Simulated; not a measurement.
**Geometry relaxation of CuMo12Te23 (charge +1) (part 4 of 4)**

CuMo12Te23 (defect cell, 36 atoms in the cell, total charge +1); DFT PBE+D3(BJ), scalar-relativistic, plane waves, PAW, spin-polarised; cutoff 420 eV, 2×2×2 k-mesh, Gaussian smearing of 0.01 eV, collinear spins. The structure derives from a Materials Project entry. It belongs to a series of runs on one base structure; here: Cu on a Te site (h), charge +1, atoms relaxed at the host's cell, started again with a moment of 2 μB.

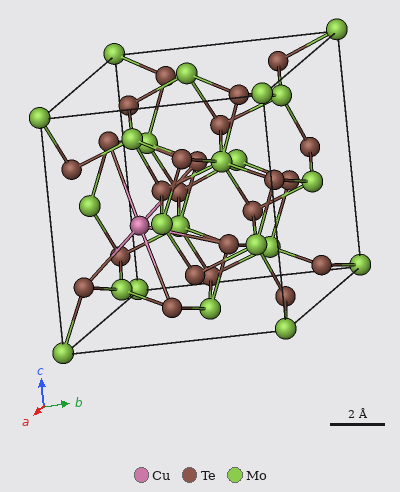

The geometry at step 2 of the log (ball-and-stick view of the cell of the calculation, seen slightly off an axis).

**File populations.tsv, continued**
```
21	Te	2_4D	-	4.998869	4.998869
22	Te	0_5S	-	0.903814	0.903814
22	Te	1_5P	-	2.029464	2.029464
22	Te	2_4D	-	4.998916	4.998916
23	Te	0_5S	-	0.903551	0.903551
23	Te	1_5P	-	2.015382	2.015382
23	Te	2_4D	-	4.998857	4.998857
24	Mo	0_4S	-	0.987241	0.987241
24	Mo	0_5S	-	0.277103	0.277103
24	Mo	1_4P	-	2.997655	2.997655
24	Mo	2_4D	-	2.756033	2.756034
25	Mo	0_4S	-	0.986705	0.986705
25	Mo	0_5S	-	0.290400	0.290401
25	Mo	1_4P	-	2.997666	2.997666
25	Mo	2_4D	-	2.746855	2.746855
26	Mo	0_4S	-	0.987243	0.987243
26	Mo	0_5S	-	0.277124	0.277124
26	Mo	1_4P	-	2.997653	2.997653
26	Mo	2_4D	-	2.755991	2.755992
27	Mo	0_4S	-	0.986698	0.986698
27	Mo	0_5S	-	0.290370	0.290370
27	Mo	1_4P	-	2.997669	2.997669
27	Mo	2_4D	-	2.746960	2.746959
28	Mo	0_4S	-	0.986842	0.986842
28	Mo	0_5S	-	0.278981	0.278981
28	Mo	1_4P	-	2.997618	2.997618
28	Mo	2_4D	-	2.761157	2.761157
29	Mo	0_4S	-	0.986842	0.986842
29	Mo	0_5S	-	0.278981	0.278981
29	Mo	1_4P	-	2.997618	2.997618
29	Mo	2_4D	-	2.761160	2.761160
30	Mo	0_4S	-	0.986843	0.986843
30	Mo	0_5S	-	0.278973	0.278973
30	Mo	1_4P	-	2.997618	2.997618
30	Mo	2_4D	-	2.761177	2.761177
31	Mo	0_4S	-	0.987183	0.987183
31	Mo	0_5S	-	0.277562	0.277562
31	Mo	1_4P	-	2.997609	2.997609
31	Mo	2_4D	-	2.756138	2.756139
32	Mo	0_4S	-	0.987243	0.987243
32	Mo	0_5S	-	0.277114	0.277114
32	Mo	1_4P	-	2.997655	2.997655
32	Mo	2_4D	-	2.755984	2.755984
33	Mo	0_4S	-	0.986700	0.986700
33	Mo	0_5S	-	0.290379	0.290379
33	Mo	1_4P	-	2.997669	2.997669
33	Mo	2_4D	-	2.746934	2.746934
34	Mo	0_4S	-	0.987181	0.987181
34	Mo	0_5S	-	0.277545	0.277545
34	Mo	1_4P	-	2.997611	2.997611
34	Mo	2_4D	-	2.756161	2.756161
35	Mo	0_4S	-	0.987183	0.987183
35	Mo	0_5S	-	0.277547	0.277547
35	Mo	1_4P	-	2.997611	2.997611
35	Mo	2_4D	-	2.756151	2.756151
```

**Trajectory as extended XYZ (Å, eV, eV/Å), 2 frames, from step=1 to step=2**
```
36
Lattice="-6.9905 0.0000 -7.6244 3.4952 6.0539 -7.6244 3.4952 -6.0539 -7.6244" Properties=species:S:1:pos:R:3:forces:R:3 step=1 energy=-226671.88270
Cu   -1.7440   -1.0104   -9.3279   -0.0021   0.0014   0.0074
Te    1.7486    5.0450   -9.4881    0.0007  -0.0004   0.0034
Te   -0.0441   -3.9625   -9.4714   -0.0040   0.0029   0.0004
Te   -5.1557   -1.0068   -9.4708    0.0053  -0.0002  -0.0018
Te   -0.0406    1.9420   -9.4717   -0.0008  -0.0064   0.0004
Te    3.4737   -4.0153   -9.4030   -0.0041   0.0028   0.0007
Te    0.0431    2.0783  -17.0924    0.0055   0.0051   0.0037
Te    1.7418   -1.0393  -17.0281   -0.0022  -0.0022   0.0008
Te    1.6748   -1.0026   -9.4673   -0.0048   0.0015  -0.0001
Te    3.5258    2.0267   -9.4037    0.0014   0.0020   0.0002
Te   -3.4634    1.9508   -9.4669    0.0025  -0.0059   0.0004
Te   -1.7472   -1.0095  -17.0994    0.0010  -0.0002   0.0054
Te   -1.7468   -1.0086  -13.4058    0.0004  -0.0016  -0.0020
Te   -1.7457   -1.0098   -5.7580   -0.0019   0.0016   0.0014
Te   -0.0047   -4.0608  -13.4004    0.0009   0.0004   0.0007
Te    1.7311   -0.9921   -5.7754   -0.0013   0.0008   0.0009
Te    0.0242    2.0242  -13.4000    0.0030   0.0025  -0.0017
Te    0.0135    1.9971   -5.7762   -0.0015  -0.0028  -0.0012
Te   -3.5027   -4.0387  -13.5060   -0.0018   0.0017   0.0027
Te   -1.7336    5.0660  -13.4010   -0.0004  -0.0015  -0.0005
Te    1.7542   -1.0150  -13.5062    0.0014  -0.0004  -0.0010
Te    3.4717    2.0175  -13.4009   -0.0018   0.0012   0.0011
Te   -3.4927    2.0266  -13.5062    0.0015  -0.0016  -0.0009
Te    5.2434   -1.0097  -13.4513    0.0012   0.0009  -0.0021
Mo    3.4839   -0.0593   -7.6367   -0.0048  -0.0003  -0.0033
Mo   -3.4650   -0.0167   -7.5866    0.0009   0.0003  -0.0002
Mo   -1.6895   -3.0079  -15.2605    0.0027  -0.0057  -0.0082
Mo   -0.0262   -0.0164   -7.5859   -0.0038   0.0002  -0.0016
Mo   -1.6562    3.0793  -15.2490   -0.0005   0.0024   0.0002
Mo   -1.7460    2.9222   -7.6246   -0.0013  -0.0014   0.0010
Mo    1.6573   -2.9751   -7.6245    0.0016  -0.0019   0.0007
Mo    0.0210   -0.0569   -0.0306    0.0052   0.0017  -0.0051
Mo   -0.0446    0.0401  -15.2617    0.0051   0.0022  -0.0007
Mo   -1.7472   -2.9952   -7.5863   -0.0004  -0.0004  -0.0011
Mo    1.6891    3.0374   -7.6563    0.0014  -0.0033   0.0031
Mo    3.5349    0.0455  -15.2799   -0.0041   0.0044  -0.0029
36
Lattice="-6.9905 0.0000 -7.6244 3.4952 6.0539 -7.6244 3.4952 -6.0539 -7.6244" Properties=species:S:1:pos:R:3:forces:R:3 step=2 energy=-226671.88271
Cu   -1.7440   -1.0104   -9.3279   -0.0021   0.0014   0.0072
Te    1.7486    5.0450   -9.4881    0.0007  -0.0004   0.0036
Te   -0.0441   -3.9625   -9.4714   -0.0042   0.0028   0.0002
Te   -5.1557   -1.0068   -9.4708    0.0053   0.0000  -0.0020
Te   -0.0406    1.9420   -9.4717   -0.0006  -0.0065   0.0003
Te    3.4737   -4.0153   -9.4030   -0.0038   0.0027   0.0007
Te    0.0431    2.0783  -17.0924    0.0056   0.0049   0.0036
Te    1.7418   -1.0393  -17.0281   -0.0023  -0.0019   0.0008
Te    1.6748   -1.0026   -9.4673   -0.0047   0.0017  -0.0002
Te    3.5258    2.0267   -9.4037    0.0011   0.0019   0.0002
Te   -3.4634    1.9508   -9.4669    0.0022  -0.0059   0.0003
Te   -1.7472   -1.0095  -17.0994    0.0010  -0.0002   0.0059
Te   -1.7468   -1.0086  -13.4058    0.0004  -0.0016  -0.0025
Te   -1.7457   -1.0098   -5.7580   -0.0019   0.0016   0.0014
Te   -0.0047   -4.0608  -13.4004    0.0006   0.0004   0.0008
Te    1.7311   -0.9921   -5.7754   -0.0012   0.0010   0.0010
Te    0.0242    2.0242  -13.4000    0.0032   0.0023  -0.0016
Te    0.0135    1.9971   -5.7762   -0.0013  -0.0029  -0.0011
Te   -3.5027   -4.0387  -13.5060   -0.0015   0.0016   0.0027
Te   -1.7336    5.0660  -13.4010   -0.0005  -0.0013  -0.0003
Te    1.7542   -1.0150  -13.5062    0.0014  -0.0001  -0.0010
Te    3.4717    2.0175  -13.4009   -0.0020   0.0010   0.0012
Te   -3.4927    2.0266  -13.5062    0.0012  -0.0018  -0.0009
Te    5.2434   -1.0097  -13.4513    0.0012   0.0009  -0.0023
Mo    3.4839   -0.0593   -7.6367   -0.0046  -0.0003  -0.0033
Mo   -3.4650   -0.0167   -7.5866    0.0008   0.0004  -0.0002
Mo   -1.6895   -3.0079  -15.2605    0.0026  -0.0055  -0.0081
Mo   -0.0262   -0.0164   -7.5859   -0.0037   0.0003  -0.0016
Mo   -1.6562    3.0793  -15.2490   -0.0006   0.0023   0.0002
Mo   -1.7460    2.9222   -7.6246   -0.0014  -0.0012   0.0010
Mo    1.6573   -2.9751   -7.6245    0.0018  -0.0019   0.0007
Mo    0.0210   -0.0569   -0.0306    0.0051   0.0018  -0.0051
Mo   -0.0446    0.0401  -15.2617    0.0050   0.0020  -0.0007
Mo   -1.7472   -2.9952   -7.5863   -0.0005  -0.0006  -0.0010
Mo    1.6891    3.0374   -7.6563    0.0015  -0.0033   0.0031
Mo    3.5349    0.0455  -15.2799   -0.0042   0.0043  -0.0029
```

**Summary**

- outcome: converged
- electrons treated: 554
- free energy: −226671.8827 eV
- Fermi energy: 11.246 eV
- gap on the k-point mesh: 0.64 eV
- net moment of the cell: 0.00 μB
- integrated absolute moment: 0.00 μB
- final volume: 967.99 Å³
- largest force (length of the vector) at the end: 0.010 eV/Å
- hardware: 4 threads of Intel Xeon (Granite Rapids), 32 GiB of memory available, shared host
- wall time: 3.1 min (CPU time 12 min)
- peak memory: 6.2 GiB

The program warns: starting moments were lost or changed. The cell is charged and computed with a neutralising background, so its energy and pressure depend on the cell and aren't those of a real crystal.
